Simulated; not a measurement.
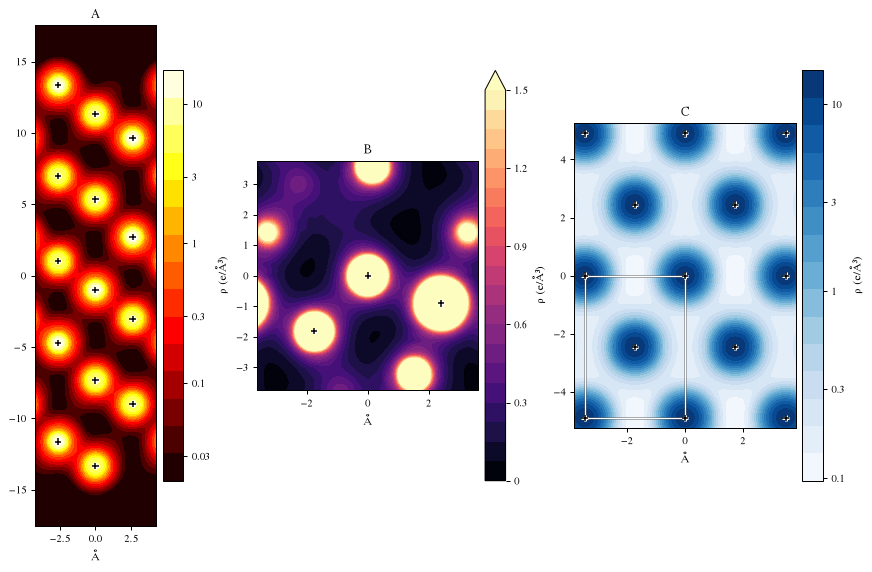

The valence electron density of 3 systems, each on a plane through atoms (crosses mark nuclei in the plane).

Theory: DFT PBE, scalar-relativistic, plane waves, PAW.

System 1: Ge2Pt, the (111) plane of the conventional cell. Space group Pnnm.

```
CELL_PARAMETERS angstrom
5.82482 0.00000 0.00000
0.00000 6.27297 0.00000
0.00000 0.00000 2.99810
ATOMIC_POSITIONS crystal
Ge 0.16929 0.62766 0.00000
Ge 0.83071 0.37234 0.00000
Ge 0.33071 0.12766 0.50000
Ge 0.66929 0.87234 0.50000
Pt 0.00000 0.00000 0.00000
Pt 0.50000 0.50000 0.50000
```

System 2: GdRh, the (101̄) plane of the conventional cell. Space group Pm-3m; a generated structure, not necessarily the stable one; built by placing these elements on a known structure type; spin-polarised.

```
CELL_PARAMETERS angstrom
3.46329 0.00000 0.00000
0.00000 3.46329 0.00000
0.00000 0.00000 3.46329
ATOMIC_POSITIONS crystal
Gd 0.00000 0.00000 0.00000
Rh 0.50000 0.50000 0.50000
```

System 3: Bi4Te3 (slab), the (110) plane of the calculation cell, a cut from vacuum to vacuum. Not relaxed (largest force component 1.2 eV/Å).

```
CELL_PARAMETERS angstrom
4.50770 0.00000 0.00000
-2.25385 3.90378 0.00000
0.00000 0.00000 41.65893
ATOMIC_POSITIONS crystal
Bi 0.66667 0.33333 0.18003
Te 0.33333 0.66667 0.22090
Bi 0.00000 0.00000 0.28390
Bi 0.66667 0.33333 0.32369
Te 0.33333 0.66667 0.38669
Bi 0.00000 0.00000 0.42756
Te 0.66667 0.33333 0.47585
Bi 0.33333 0.66667 0.52415
Te 0.00000 0.00000 0.56502
Bi 0.66667 0.33333 0.62801
Bi 0.33333 0.66667 0.66781
Te 0.00000 0.00000 0.73080
Bi 0.66667 0.33333 0.77167
Te 0.33333 0.66667 0.81997
```

Question: Which map belongs to which system?

Answer: Panel A is system 3, Bi4Te3: the plane holds Bi and Te. Bi–Bi (3.09 Å): the density is about 0.29 e/Å³ at the midpoint. Panel B is system 1, Ge2Pt: the plane holds Ge and Pt. Ge–Ge (2.54 Å): the density is about 0.44 e/Å³ at the midpoint. Panel C is system 2, GdRh: the plane holds Gd and Rh. Gd–Rh (3.00 Å): the density is about 0.22 e/Å³ at the midpoint.

Wall times: PBE cell relaxation (2 runs, 2 to 6 atoms), 23 to 38 s each on 2 to 8 threads; PBE single point (14 atoms), 35 s on 8 threads. They ran on various Arm Neoverse and Intel Xeon processors. Launch command of the longest: `dft run input.yaml --threads 8 --pin off --max-ram 15360MiB --backend cpu --events-out ev --progress --plain --runs-dir out`. Each time covers all that its run computed. The hosts were shared, and the program was a development build.
